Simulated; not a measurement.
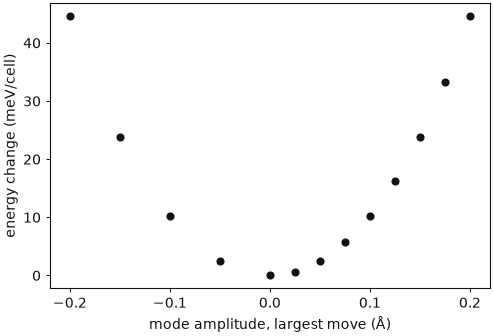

Plotted: energy change against mode amplitude for Nb₂O₅, space group C2/m (No. 12).

The given structure:
```yaml
crystal:
  lattice:
    - [6.43409, -1.91020, 0.01018]
    - [6.43409, 1.91020, 0.01018]
    - [-0.05191, 0.00000, 3.95799]
  atoms:
    - { symbol: Nb, position: [0.85338, 0.85338, 0.93762] }
    - { symbol: Nb, position: [0.14662, 0.14662, 0.06238] }
    - { symbol: O, position: [0.85114, 0.85114, 0.48675] }
    - { symbol: O, position: [0.14886, 0.14886, 0.51325] }
    - { symbol: O, position: [0.00000, 0.00000, 0.00000] }
    - { symbol: O, position: [0.68485, 0.68485, 0.00376] }
    - { symbol: O, position: [0.31515, 0.31515, 0.99624] }
```

Displacement pattern for amplitude 1 (x, y, z for each atom, in the order of the cell):
```tsv
atom	x	y	z
Nb1	0.00	0.03	0.00
Nb2	0.00	0.03	0.00
O3	0.00	-0.55	0.00
O4	0.00	-0.55	0.00
O5	0.00	1.00	0.00
O6	0.00	-0.11	0.00
O7	0.00	-0.11	0.00
```

Calculation: a normal mode of the cell frozen into a crystal at growing amplitude, by plane-wave density functional theory with PAW datasets, free energies less that of the undisturbed cell, pressure positive in compression; scalar-relativistic. Level: PBEsol, no spin polarisation.

wave cutoff 420 eV; k mesh 8×8×8; occupations Gaussian; smearing width 0.05 eV; k shift (0, 0, 0) (mesh steps); start relaxed.

The points at mode amplitude −0.15, −0.05, 0.1 and 0.2 follow from computed ones by symmetry.

From this curve and the settings, what does the calculation give for the force along the mode, pressure and gap on the k mesh at the same points?

The force along the mode falls from 0.4921 eV/Å at mode amplitude −0.200 Å to −0.4921 eV/Å at 0.200 Å, and changes sign near 0.000 Å. The pressure goes from −0.986 GPa at mode amplitude −0.200 Å to −0.986 GPa at 0.200 Å, not monotonically, with a high of −0.008 GPa at 0.000 Å. The gap on the k mesh stays open and runs from 2.309 eV at mode amplitude −0.200 Å to 2.309 eV at 0.200 Å, with its least value, 2.175 eV, at 0.000 Å.

```
mode amplitude, largest move (Å)  force along the mode (eV/Å)  pressure (GPa)  gap on the k mesh (eV)
                          -0.200                       0.4921          -0.986                   2.309
                          -0.150                       0.3393          -0.566                   2.253
                          -0.100                       0.2114          -0.258                   2.211
                          -0.050                       0.1011          -0.071                   2.184
                           0.000                       0.0000          -0.008                   2.175
                           0.025                      -0.0499          -0.023                   2.177
                           0.050                      -0.1011          -0.071                   2.184
                           0.075                      -0.1545          -0.149                   2.195
                           0.100                      -0.2114          -0.258                   2.211
                           0.125                      -0.2726          -0.397                   2.230
                           0.150                      -0.3393          -0.566                   2.253
                           0.175                      -0.4121          -0.762                   2.280
                           0.200                      -0.4921          -0.986                   2.309
```

Cost: 9 of the runs behind this (PBEsol single point; inputs of 7 atoms) took 21 to 35 s of wall time each (median 28 s), on 2 threads of Intel Xeon at 2.7 GHz. Launch command: `dft run input.yaml --threads 2 --pin off --max-ram 5120MiB --backend cpu --events-out ev --progress --plain --runs-dir out`. The hosts were shared with other jobs. The program was a development build.
